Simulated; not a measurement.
BaAg$_{2}$S$_{2}$

Input file:

```
crystal:
  lattice:
    - [4.1581594695, 0.0, 0.0]
    - [-2.0790797348, 3.6010717336, 0.0]
    - [0.0, 0.0, 6.8389314143]
  atoms:
    - { symbol: Ba, position: [0.0, 0.0, 0.0] }
    - { symbol: Ag, position: [0.3333333333, 0.6666666667, 0.6258758059] }
    - { symbol: Ag, position: [0.6666666667, 0.3333333333, 0.3741241941] }
    - { symbol: S, position: [0.3333333333, 0.6666666667, 0.255587244] }
    - { symbol: S, position: [0.6666666667, 0.3333333333, 0.744412756] }
basis:
  ecutwfc: 420
kpoints:
  mp_grid: { grid: [9, 9, 4] }
hamiltonian:
  xc: pbe
scf:
  occupations: { method: gaussian, width: 0.05 }
output:
  forces: true
  stress: true
  eigenvalues: true
  write_density: true
  write_potential: true
  elf: true
  volumetric_format: npy
```

Command:

```sh
dft run input.yaml --threads 1 --pin off --max-ram 2048MiB --backend cpu --events-out ev --progress --plain --runs-dir out
```

Below, planes, directions and counts refer to the conventional cell (a = 4.16 Å, b = 4.16 Å, c = 6.84 Å, α = 90.00°, β = 90.00°, γ = 120.00°).

Space group P-3m1; computed pressure about 14 GPa in this cell.

Theory: DFT PBE, scalar-relativistic, plane waves, PAW.

The density is the valence pseudo-density of a PAW calculation; it isn't the true density close to the nuclei.

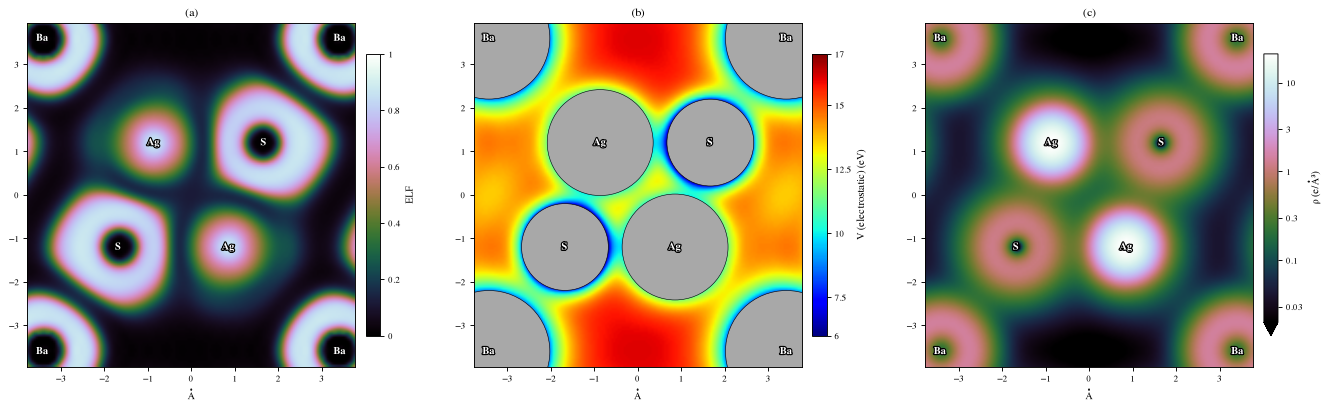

Figure 1. (a) electron localisation function; (b) electrostatic potential energy of an electron; (c) valence pseudo-density on the (110) plane of the conventional cell. Grey discs cover the atomic cores in the potential map.

> Describe what can be read from this map.

- The plane passes through Ba, Ag and S nuclei.
- Ag–S (2.53 Å): the density is about 0.4 e/Å³ at the midpoint; the ELF peaks at about 0.80 in the valence shell of S, 0.8 Å from its nucleus, and drops to about 0.15 between the two atoms.
- Ba–S (2.97 Å): ρ is about 0.22 e/Å³ halfway; the ELF peaks at about 0.85 in the valence shell of S, 0.8 Å from its nucleus, and drops to about 0.15 between the two atoms: an ionic contact with no shared pair.
- Between the atoms the lowest density in this plane is 0.02 e/Å³.
- The features right at Ba and Ag lie inside the PAW spheres, where the map follows smoothed inner orbitals and isn't to be read closely.
- Outside the cores the potential energy rises away from the atoms and is highest about 2.5 Å from the nearest atoms; its zero is arbitrary.

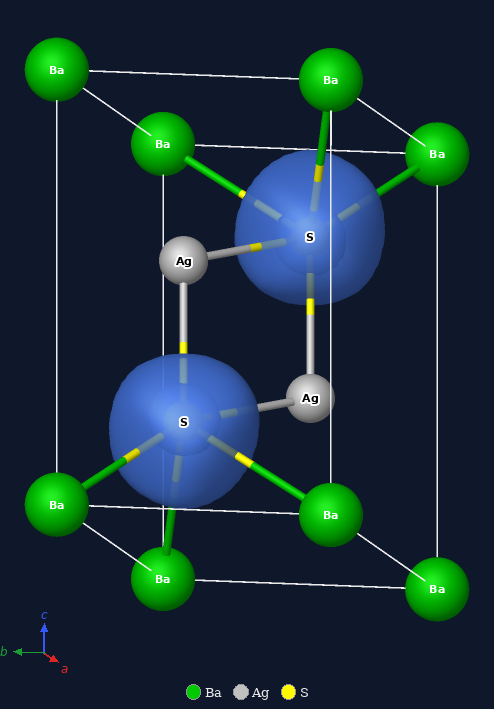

Figure 2. Isosurface of the ELF at 0.7 (blue), seen at an oblique angle. Only the valence region is drawn (cores and ρ < 0.01 e/Å³ removed). Sticks mark near contacts.

> Where are the electrons localised?

The ELF exceeds this value in two regions wrapped around S (the valence shell of each), counted in one cell of 5 atoms. Any copies at cell faces, edges or corners count once.

> Does the calculation give a band gap?

It is gapped, with a Kohn–Sham gap of 1.2 eV on the k-point mesh, an upper bound to the gap of this method.

The PBE single point behind this (5 atoms in its input) took 11 s of wall time on one thread of Arm Neoverse V1. The host was shared, and the program was a development build.
